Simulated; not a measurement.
## Single-point calculation of CrCuO₂

CrCuO₂ (R-3m, 8 atoms in the cell), computed with DFT PBE+U, scalar-relativistic, plane waves, PAW, Ueff = 3.7 eV on Cr d; Ueff = 4 eV on Cu d, spin-polarised.

The structure derives from an entry of the Crystallography Open Database. Figures and captions count atoms from 1; the log counts them from 0 in places.

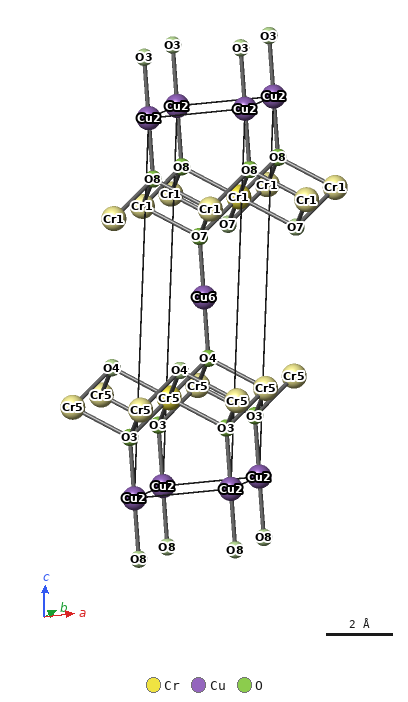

The input geometry (ball-and-stick view of the reduced cell, seen slightly off an axis; neighbours outside the cell are drawn fainter; atoms are numbered from 1 in the order of the input). Near neighbours in the crystal (not all of them lie inside the picture): Cr has 6 O at 2.02 Å; Cu has 2 O at 1.88 Å; O has 3 Cr at 2.02 Å and 1 Cu at 1.88 Å.

Input
```yaml
crystal:
  lattice:
    - [1.5186164666, -0.8767736258, 11.4989491448]
    - [0.0, 1.7535472516, 11.4989491448]
    - [-1.5186164666, -0.8767736258, 11.4989491448]
  atoms:
    - { symbol: Cr, position: [0.25, 0.25, 0.25], spin: 4.0 }
    - { symbol: Cu, position: [0.0, 0.0, 0.0], spin: 1.0 }
    - { symbol: O, position: [0.0543998562, 0.0543998563, 0.0543998562] }
    - { symbol: O, position: [0.4456001438, 0.4456001438, 0.4456001438] }
    - { symbol: Cr, position: [0.75, 0.75, 0.75], spin: -4.0 }
    - { symbol: Cu, position: [0.5, 0.5, 0.5], spin: -1.0 }
    - { symbol: O, position: [0.5543998562, 0.5543998562, 0.5543998562] }
    - { symbol: O, position: [0.9456001437, 0.9456001438, 0.9456001437] }
basis:
  ecutwfc: 420
  ecutrho_ratio: 4
kpoints:
  mp_grid: { grid: [8, 8, 8] }
hamiltonian:
  xc: pbe
  hubbard:
    sites:
      - { species: Cr, l: d, u_eff: 3.7 }
      - { species: Cu, l: d, u_eff: 4.0 }
scf:
  occupations: { method: gaussian, width: 0.05 }
  lower_state_search: "off"
output:
  forces: true
  stress: true
  eigenvalues: true
  populations: true
  hubbard: { sites: [{ species: Cr, l: d }, { species: Cu, l: d }] }
magnetization:
  spin_polarized: true
checkpoint:
  read: start.run
  write: ck
  compress: false
  write_wavefunctions: false
  write_every: 100000
```

Machine: 4 threads of Intel Xeon @ 2.70GHz, 189 GiB of memory available, shared host.

Command:
```bash
dft run input.yaml --threads 4 --pin off --max-ram 10240MiB --backend cpu --events-out ev --progress --plain --runs-dir out
```

Output
```
basis.fft_grid_basis auto: the FFT boxes are laid along the combinations [[1, 0, -1], [0, 1, -1], [0, 0, 1]] of the cell's own vectors, 3.037, 3.037 and 11.632 Å long. The dense box has 24×24×80 points. Along the cell's own vectors, as sized, it would have 80×80×80, 11.11 times as many. Of the 6 symmetry operations that the crystal satisfies within crystal.symmetry.tolerance (time reversal apart; of a slab, those that keep its plane) the dense box along the cell's own vectors carries 6, and the one as laid loses 4 of those. basis.fft_grid_basis: typed keeps the cell's own vectors: state it where this run's energies or levels are differenced outside the engine with another run's, or held beside a run that keeps those vectors.
Cr: projections on atomic orbitals take those of the free atom [Ne] 3s2 3p6 3d5 4s1, of charge +0.00 (hamiltonian.pseudopotentials.projection_atoms); the dataset's partial waves leave at most 7.0e-7 of an orbital's norm unspanned inside its sphere
Cu: projections on atomic orbitals take those of the free atom [Ne] 3s2 3p6 3d10 4s1, of charge +0.00 (hamiltonian.pseudopotentials.projection_atoms); the dataset's partial waves leave at most 2.0e-6 of an orbital's norm unspanned inside its sphere
O: projections on atomic orbitals take those of the free atom [He] 2s2 2p4, of charge +0.00 (hamiltonian.pseudopotentials.projection_atoms); the dataset's partial waves leave at most 1.9e-8 of an orbital's norm unspanned inside its sphere
Engine: dft, x86_64-unknown-linux-gnu
Pseudopotentials: kind: paw
Pseudopotential: Cr, paw, valence charge 14, recommended cutoff 420 eV (normal), Cr.paw
Pseudopotential: Cu, paw, valence charge 19, recommended cutoff 420 eV (normal), Cu.paw
Pseudopotential: O, paw, valence charge 6, recommended cutoff 420 eV (normal), O.paw
Functional definition: PBE
  parameter kappa = 0.804
  parameter beta = 0.06672455060314922
  exchange = pbe_x(kappa = kappa, mu = beta*pi^2/3)
  correlation = pbe_c(beta = beta)
Crystal: 8 atoms, lattice volume = 91.864 Å³
Basis set: ecut = 420 eV, 1785 PW (Γ), FFT grids on a1−a3, a2−a3, a3, exchange–correlation on 48×48×160 points (8 copies of the dense FFT grid, shifted against one another)
Bands: 60, of which v1, the nominal top of the filled ones, is band 45 counted from 1 (44 counted from 0)
Symmetry: 6 space group operations
Space group: R3m (ITA 160), of the structure as read, at distance tolerance 4.5e-5 Å
Magnetic group: BNS 160.68 (UNI 1298), of the structure as read, at distance tolerance 4.5e-5 Å
k-points: 65 of 512 (time reversal used)
Non-local potential: Cr, projectors of the file, l = 0: 3, l = 1: 2, l = 2: 3, l = 3: 1
Non-local potential: Cu, projectors of the file, l = 0: 3, l = 1: 2, l = 2: 3, l = 3: 1
Non-local potential: O, projectors of the file, l = 0: 2, l = 1: 2, l = 2: 1
PAW form: soft (Blöchl's): semilocal exchange-correlation on the pseudo side does not see the compensation charge
PAW one-centre angular grid: Cr, 590 points (default); XC on 64 Gauss nodes
PAW one-centre angular grid: Cu, 590 points (default); XC on 64 Gauss nodes
PAW one-centre angular grid: O, 110 points (default); XC on 64 Gauss nodes
Initial density: read from a saved state, or passed on in memory by an earlier SCF of this step, an earlier step, the calling program or the single point that the run made first
Stability of the state it starts from, as read at its close in the collinear treatment: not read negative (Ritz values of 1 − χ₀K, real part plus size of imaginary part, from 0.58 to 0.60, by its mixing steps under the symmetry group of the SCF that read it); its run was given moments
Starting moments: Σ|m| = 10 μB on 4 of 8 sites; this step starts from the density that it was given
Initial wavefunctions: pseudopotential atomic-orbital guess
Functional: x = pbe(κ = 0.804, μ = 0.2195149727645171), c = pbe(β = 0.06672455060314922)
the translation (0.5, 0.5, 0.5) carries every atom to within crystal.symmetry.tolerance of an atom of its element with the starting moment reversed, but both spin channels are solved: the run starts from a saved state that isn't shown to keep it, or this solve from the single point that its walk made first
iter 1 solved again at ethr=8.29e-8 eV; its pass at ethr=3.10e-3 eV (dr2=7.46e-5 eV) is discarded
SCF iter   1: F=—  HF=-22271.928545 eV  |F-HF|=—  |Δ(HF+E_count)|=         —  Δρ=7.53e-5 (↑7.53e-5 ↓7.53e-5)  dr2=1.38e-5  dr2_m=4.90e-7  M=0.000 μB ∫|m|=6.446 μB  β_m=0.30  ethr=8.29e-8  ⟨swp⟩=3.1  Hψ=46490  notcnv=0
preconditioner: auto → Resta (q_TF=auto, 2.719 Å⁻¹)  ε∞=7.4  [insulator: Δε(μ)=2.384 eV  Ē_g=11.674 eV  σ=0.050 eV  W_gap=1.00  n_scr=38 (ndim 8)  ℏωp=29.5 eV  f_vac=0.019  D(μ)=0.00/eV (n_scr^D=0)  ε∞_Penn≈7.4]
spin=Collinear: Resta preconditioning applied to the charge; magnetization (m = ρ↑ − ρ↓) channel mixes plain (no charge-response kernel on spin).
SCF iter   2: F=—  HF=-22271.928543 eV  |F-HF|=—  |Δ(HF+E_count)|=   1.97e-6  Δρ=3.36e-5 (↑3.36e-5 ↓3.36e-5)  dr2=3.69e-6  dr2_m=3.58e-7  M=0.000 μB ∫|m|=6.446 μB  β_m=0.37  ethr=1.53e-8  ⟨swp⟩=2.0  Hψ=9400  notcnv=0
SCF iter   3: F=—  HF=-22271.928542 eV  |F-HF|=—  |Δ(HF+E_count)|=   5.24e-7  Δρ=2.62e-5 (↑2.62e-5 ↓2.62e-5)  dr2=2.05e-6  dr2_m=1.93e-7  M=0.000 μB ∫|m|=6.445 μB  β_m=0.48  ethr=4.10e-9  ⟨swp⟩=1.0  Hψ=7800  notcnv=0
SCF iter   4: F=—  HF=-22271.928542 eV  |F-HF|=—  |Δ(HF+E_count)|=   3.97e-7  Δρ=9.92e-6 (↑9.92e-6 ↓9.92e-6)  dr2=3.39e-7  dr2_m=1.65e-8  M=0.000 μB ∫|m|=6.445 μB  β_m=0.50  ethr=2.28e-9  ⟨swp⟩=2.0  Hψ=9799  notcnv=0
SCF iter   5: F=-22271.928542 eV  HF=-22271.928542 eV  |F-HF|=3.85e-8  |Δ(HF+E_count)|=   2.81e-8  Δρ=5.75e-6 (↑5.75e-6 ↓5.75e-6)  dr2=9.75e-8  dr2_m=5.97e-9  M=0.000 μB ∫|m|=6.445 μB  ethr=1.11e-10  ⟨swp⟩=4.4  Hψ=21943  notcnv=0
SCF 1 converged in 5 iterations: F = -22271.928542 eV  dr2 = 9.75e-8
  greatest PAW one-centre occupation: 1.000 electrons in one spin orbital (limit 2), on the Cu atom at site 5 (counted from 0), in its partial waves of l = 0
```

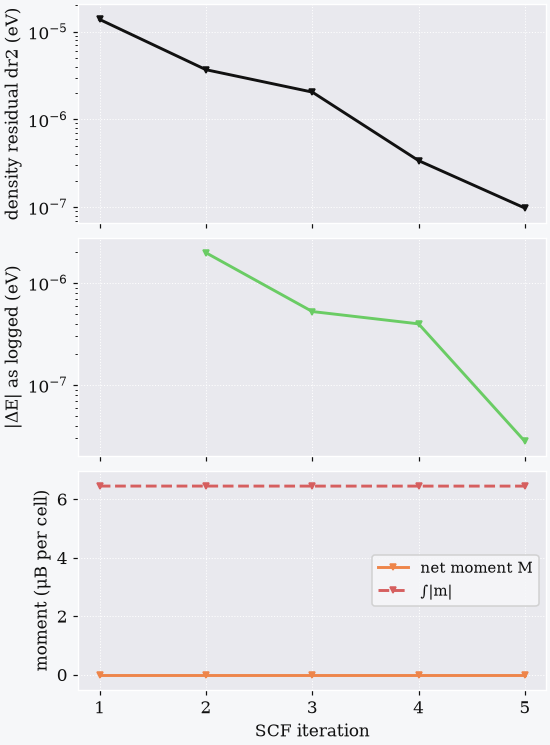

Convergence of the self-consistent field: density residual dr2, size of the energy change and magnetic moment against the SCF iteration. The residual falls at every step. The net moment stays at 0.0 μB per cell.

```
SCF converged after 5 iterations
Magnetization: 0.0000 μB (45.0000 up, 45.0000 down)
Absolute magnetization: 6.4470 μB (∫|ρ↑−ρ↓|, with the PAW one-centre terms)
Spin contamination: 3.0705 ħ² per cell (⟨S²⟩ above its minimum at these occupations)
Per-site moments (μB) at R_I (Å): [(2.527433234847568, 0.8323059234748714), (-5.021661431911924e-7, 0.7741072106355206), (0.05100090520142264, 0.7741072106355206), (0.05100089787295224, 0.7741072101611869), (-2.527433225192088, 0.8323059237095116), (4.944441866059029e-7, 0.7741072101611869), (-0.05100091005992515, 0.7741072101611883), (-0.05100090171128575, 0.7741072111098513)]
Free energy (F): -22271.928542 eV
Harris-Foulkes:  -22271.928542 eV  (|F-HF|=3.85e-8)
Internal energy: -22271.928542 eV  (E = F + TS)
E sigma→0 (E₀):  -22271.928542 eV
Fermi energy:    11.151047 eV
--- Per-component energies (eV) ---
  E_band       = -1437.380292
  E_kinetic    = 1976.881179
  E_local      = -14118.332544  (includes V_loc(G=0)·N_el)
  E_nonlocal   = 1152.305222
  E_hartree    = 6051.440628
  E_xc         = -745.980171
  E_vxc        = -953.726289  (∫ρ·V_xc dr)
  E_hubbard    = 4.750084  (on-site DFT+U / exact-exchange correction)
  E_vhub       = -45.362192  (the Hubbard potential's part of the band-sum identity)
  E_paw        = -6364.691482  (= ΣΔE_a)
  E_vpaw       = -1552.060863  (= ΣTr[D̂ρ^β])
  E_aug_tail   = 0.010546  (compensation charges beyond the density's cutoff)
  E_ewald      = -10228.312004
  E_smearing   = -0.000000  (= −TS)
  E_closure    = -0.000000  (closes the sum)
  Σ components = -22271.928542   (vs F -22271.928542, Δ=0.00e0)
--- Forces (eV/Å), atoms counted from 1 ---
  atom   1  Cr     0.00000000    -0.00000000     0.00000081
  atom   2  Cu    -0.00000000     0.00000000    -0.00000075
  atom   3  O      0.00000000    -0.00000000     0.01254655
  atom   4  O     -0.00000000     0.00000000    -0.01254659
  atom   5  Cr     0.00000000    -0.00000000     0.00000069
  atom   6  Cu    -0.00000000     0.00000000    -0.00000071
  atom   7  O      0.00000000    -0.00000000     0.01254654
  atom   8  O     -0.00000000     0.00000000    -0.01254655
  max |Σ_I F_I| component: 1.22e-8 eV/Å
--- Stress (GPa, compression-positive) ---
       -0.051359       0.000000       0.000000
        0.000000      -0.051359      -0.000000
        0.000000      -0.000000      -0.062887
  P = ⅓ Tr σ = -0.0552 GPa (-0.552 kbar)
--- Band table (eV; the first three rows and the last of 130) ---
  k-point 0 ↑: bands = ["-100.1944", "-100.1943", "-62.6357", "-59.5178", "-57.6667", "-57.6667", "-57.5635", "-57.5635", "-57.5635", "-57.5635", "-33.9405", "-33.9058", "-33.9058", "-30.8919", "-30.8919", "-30.8118", "-8.8978", "-8.7484", "-7.6319", "-7.4173", "2.9023", "4.4212", "5.1745", "5.1745", "5.5078", "6.0588", "6.0588", "6.7437", "6.8026", "7.0651", "7.0651", "7.2921", "7.5244", "7.5244", "7.5542", "7.5542", "7.6803", "7.6803", "8.2837", "8.2837", "8.3502", "8.3502", "8.9658", "9.2765", "9.2765", "12.6363", "13.6956", "13.6956", "14.0114", "14.0114", "14.0463", "14.6888", "15.4331", "15.4331", "16.1907", "17.5712", "19.5347", "19.6901", "23.6140", "24.0534"]
  k-point 1 ↑: bands = ["-100.1942", "-100.1939", "-62.6320", "-59.5167", "-57.6666", "-57.6666", "-57.5649", "-57.5649", "-57.5639", "-57.5639", "-33.9369", "-33.9272", "-33.9105", "-30.9164", "-30.8972", "-30.8067", "-8.7585", "-8.6114", "-7.6251", "-7.4197", "3.1078", "4.5478", "4.6180", "5.3048", "5.3322", "6.1116", "6.3654", "6.5632", "6.7707", "6.8770", "7.1081", "7.3796", "7.4503", "7.4963", "7.5346", "7.6344", "7.6641", "7.6711", "8.0175", "8.1175", "8.5194", "8.5231", "8.7881", "9.2768", "9.3063", "12.8149", "13.1933", "13.6413", "13.9138", "14.1299", "14.2220", "14.7745", "15.3385", "15.3512", "16.8241", "18.1938", "19.8792", "20.3864", "24.0167", "24.1642"]
  k-point 2 ↑: bands = ["-100.1938", "-100.1935", "-62.6250", "-59.5119", "-57.6663", "-57.6662", "-57.5683", "-57.5682", "-57.5648", "-57.5648", "-33.9780", "-33.9282", "-33.9218", "-30.9758", "-30.9100", "-30.7949", "-8.4065", "-8.2592", "-7.6226", "-7.4352", "3.5725", "4.0763", "4.8607", "4.9163", "5.5848", "5.7117", "6.1495", "6.2654", "6.4740", "6.5126", "7.1662", "7.2052", "7.2339", "7.3058", "7.7799", "7.8338", "7.8484", "8.0800", "8.2194", "8.4027", "8.4680", "8.4981", "8.7656", "9.2193", "9.2826", "12.3908", "13.1862", "13.5763", "13.8022", "14.1257", "14.6340", "14.8732", "15.2286", "15.3414", "18.3561", "19.2509", "20.3913", "21.3495", "21.8144", "21.9723"]
  k-point 64 ↓: bands = ["-100.1950", "-100.1937", "-62.6357", "-59.5178", "-57.6668", "-57.6667", "-57.5635", "-57.5635", "-57.5635", "-57.5635", "-33.9405", "-33.9058", "-33.9058", "-30.8919", "-30.8919", "-30.8118", "-8.8503", "-8.8065", "-7.5466", "-7.4929", "3.0091", "4.0425", "5.1792", "5.1792", "6.0257", "6.0257", "6.3470", "6.5789", "6.7452", "6.8169", "7.2723", "7.2723", "7.5156", "7.5156", "7.5480", "7.5480", "7.5543", "7.5543", "7.9066", "7.9066", "8.9509", "8.9509", "9.0125", "9.0125", "9.0864", "13.2177", "13.2520", "13.7004", "13.7004", "14.0114", "14.0114", "14.6846", "15.4311", "15.4311", "16.8948", "17.1222", "19.4884", "19.6524", "23.8351", "23.9184"]
Occupation matrices written to [file]
--- Löwdin populations: 8 sites ---
  site symbol       q [e]    m [muB]
     0     Cr     12.6920     3.0102
     1     Cu     18.4600    -0.0000
     2      O      6.8316     0.0475
     3      O      6.8316     0.0475
     4     Cr     12.6920    -3.0102
     5     Cu     18.4600     0.0000
     6      O      6.8316    -0.0475
     7      O      6.8316    -0.0475
  spilling = 0.004106 (of n_electrons = 90.000000)
--- Occupation matrices: 4 shells (run DFT+U table (all-electron-ortho-atomic); ε = 1.02e-2) ---
  Cr0 d_3D: site group D3d (-3m)
  Cr0 d_3D up     Tr n = 3.6345  λ = 0.337 0.337 0.987 0.987 0.988  [2× xz 0.31 Eg(1.00) | 3× z2 0.33 Eg(0.67)]
  Cr0 d_3D dn     Tr n = 0.6621  λ = 0.063 0.075 0.075 0.225 0.225  [z2 1.00 A1g(1.00) | 2× x2-y2 0.29 Eg(1.00) | 2× xz 0.29 Eg(1.00)]
  Cu1 d_3D: site group D3d (-3m)
  Cu1 d_3D up     Tr n = 4.8706  λ = 0.889 0.994 0.994 0.996 0.996  [z2 1.00 A1g(1.00) | 4× xz 0.25 Eg(1.00)]
  Cu1 d_3D dn     Tr n = 4.8706  λ = 0.889 0.994 0.994 0.996 0.996  [z2 1.00 A1g(1.00) | 4× xz 0.25 Eg(1.00)]
  Cr4 d_3D: site group D3d (-3m)
  Cr4 d_3D up     Tr n = 0.6621  λ = 0.063 0.075 0.075 0.225 0.225  [z2 1.00 A1g(1.00) | 2× x2-y2 0.29 Eg(1.00) | 2× xz 0.29 Eg(1.00)]
  Cr4 d_3D dn     Tr n = 3.6345  λ = 0.337 0.337 0.987 0.987 0.988  [2× xz 0.31 Eg(1.00) | 3× z2 0.33 Eg(0.67)]
  Cu5 d_3D: site group D3d (-3m)
  Cu5 d_3D up     Tr n = 4.8706  λ = 0.889 0.994 0.994 0.996 0.996  [z2 1.00 A1g(1.00) | 4× xz 0.25 Eg(1.00)]
  Cu5 d_3D dn     Tr n = 4.8706  λ = 0.889 0.994 0.994 0.996 0.996  [z2 1.00 A1g(1.00) | 4× xz 0.25 Eg(1.00)]
  Tr n, λ and their labels are of the run-group-symmetrised matrices; stabiliser: 24 of 48 elements of G0×{1,Θ} (closed), max defect 4.3e-7 at τ = 2.2e-3
```

File populations.tsv
```
# site	symbol	l	j	q_up	q_dn
# orbitals = lowdin
# n_electrons = 90.000000
# spilling = 0.004106
# projection_atom_Cr: [Ne] 3s2 3p6 3d5 4s1
# projection_atom_Cu: [Ne] 3s2 3p6 3d10 4s1
# projection_atom_O: [He] 2s2 2p4
0	Cr	0_3S	-	0.996038	0.996102
0	Cr	0_4S	-	0.223176	0.185316
0	Cr	1_3P	-	2.995775	2.996260
0	Cr	2_3D	-	3.636144	0.663234
1	Cu	0_3S	-	0.998778	0.998778
1	Cu	0_4S	-	0.358240	0.358240
1	Cu	1_3P	-	2.999290	2.999290
1	Cu	2_3D	-	4.873706	4.873706
2	O	0_2S	-	0.881662	0.879060
2	O	1_2P	-	2.557877	2.512991
3	O	0_2S	-	0.881662	0.879060
3	O	1_2P	-	2.557877	2.512991
4	Cr	0_3S	-	0.996102	0.996038
4	Cr	0_4S	-	0.185316	0.223176
4	Cr	1_3P	-	2.996260	2.995775
4	Cr	2_3D	-	0.663234	3.636144
5	Cu	0_3S	-	0.998778	0.998778
5	Cu	0_4S	-	0.358240	0.358240
5	Cu	1_3P	-	2.999290	2.999290
5	Cu	2_3D	-	4.873706	4.873706
6	O	0_2S	-	0.879060	0.881662
6	O	1_2P	-	2.512991	2.557876
7	O	0_2S	-	0.879060	0.881662
7	O	1_2P	-	2.512991	2.557877
```

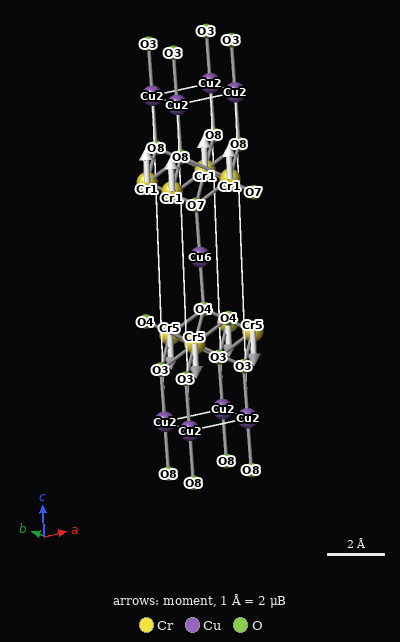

Magnetic moments of the sites as white arrows (ball-and-stick view of the reduced cell, seen slightly off an axis; bonded neighbours outside the cell are drawn too; atoms are numbered from 1 in the order of the input); small moments hardly show. The run is collinear, so the axis drawn is arbitrary. Site moments: Cr1 (2.53 μB); Cr5 (−2.53 μB); O7 (−0.05 μB); O3 (0.05 μB); O8 (−0.05 μB); O4 (0.05 μB). They are counted near the atoms and needn't add up to the moment of the cell.

Key numbers

| quantity | value |
| --- | --- |
| outcome | converged |
| space group (tolerance 0.01 Å) | R-3m (166) |
| electrons treated | 90 |
| free energy | −22271.9285 eV |
| Fermi energy | 11.151 eV |
| gap on the k-point mesh | 2.38 eV |
| net moment of the cell | 0.00 μB |
| integrated absolute moment | 6.45 μB |
| pressure | −0.06 GPa |
| largest force (length of the vector) | 0.013 eV/Å |
| wall time | 20 s (CPU time 67 s) |
| peak memory | 0.97 GiB |

Warnings of the run: the state was not tested for a lower one.
